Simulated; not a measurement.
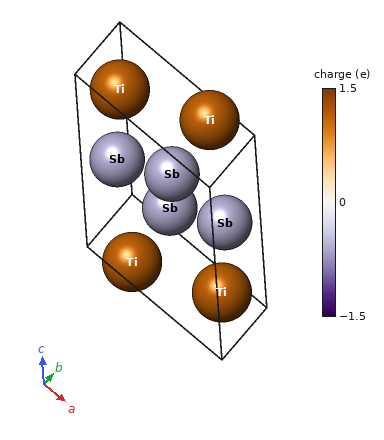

Drawn in the spheres-only manner and seen slightly off an axis. The simulation cell is outlined; an atom on or near a face, edge or corner is repeated at each equivalent position. The atoms of this TiSb₂ cell are coloured by their Bader charge.

Run with an electronic-structure code, DFT r2SCAN, scalar-relativistic, plane waves, PAW and these settings: a 500 eV plane-wave basis, an 8×8×8 mesh of k-points, Gaussian smearing of 0.1 eV, no spin polarisation.

Question: What do the colours say about charge transfer?

Answer: Most positive: Ti; most negative: Sb. Charges: about Ti +1.1 e; Sb -0.6 e.

Its origin is a measured structure from the Crystallography Open Database. Earlier steps of the study may have refined or changed the cell and positions. A calculation with the program used it as input.

Cost: a run of the r2SCAN single point behind this (6 atoms in its input) took 4.1 min of wall time on 2 threads of Intel Xeon at 2.5 GHz (Skylake/Cascade Lake), with a peak memory of 1.4 GiB. The host was shared with other jobs. The program was a development build.
